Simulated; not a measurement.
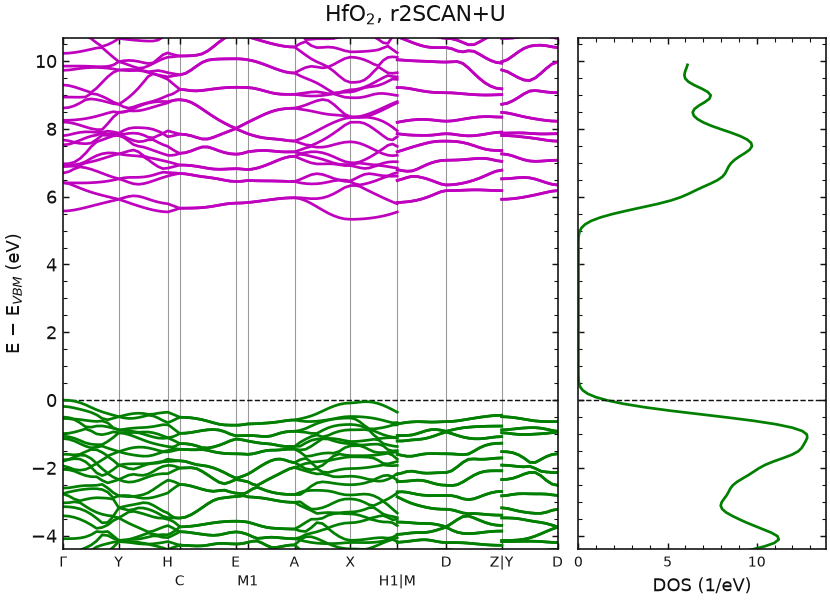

Describe the figure.

Band structure and density of states of monoclinic HfO$_{2}$, space group P2_1/c (No. 14), 12 atoms in the cell (a = 5.12 Å, b = 5.19 Å, c = 5.28 Å, α = 90.00°, β = 99.35°, γ = 90.00°). Level of theory: r2SCAN, Hf d U = 3.5 eV, built-in PAW, no spin polarisation, no spin-orbit coupling, 5×5×5 k mesh, 500 eV cutoff, Fermi-Dirac smearing of 0.05 eV. Energies are counted from the top of the valence band. The DOS curve is built from the levels of the k mesh with Gaussians 0.55 eV wide, which also blur the band edges; ripples of that width can come from the mesh.

The material is gapped. The gap along this path is 5.33 eV and indirect, from the valence-band top at Γ to the conduction-band bottom at X; the smallest direct gap is 5.40 eV, between X and H1. At X the top valence band lies only 0.08 eV lower. The top valence level at Γ is a single band, not degenerate (spin aside). The next level lies only 0.19 eV lower. The top valence band spans 0.7 eV and the lowest conduction band 0.9 eV. The direct gaps are 6.17 eV at C, 6.41 eV at Y and 5.42 eV at X.

Spin-orbit coupling is left out, which matters for Hf. The PAW data sets were made with another functional. The cell is at 5 GPa in this functional. In reduced coordinates of the cell that was run, Y is (0, 0, 0.5), H is (−0.433, 0, 0.573), C is (−0.5, 0, 0.5), E is (−0.5, 0.5, 0.5), M1 is (−0.567, 0.5, 0.427), A is (−0.5, 0.5, 0), X is (−0.5, 0, 0), H1 is (−0.567, 0, 0.427), M is (−0.433, 0.5, 0.573), D is (0, 0.5, 0.5) and Z is (0, 0.5, 0).

The r2SCAN+U band structure behind this (12 atoms in its input) took 63 s of wall time on 2 threads of Intel Xeon at 2.6 GHz (Ice Lake), with a peak memory of 2.2 GiB. Launch command: `dft run input.yaml --threads 2 --pin off --max-ram 5120MiB --backend cpu --events-out ev --progress --plain --runs-dir out`. The host was shared, and the program was a development build.
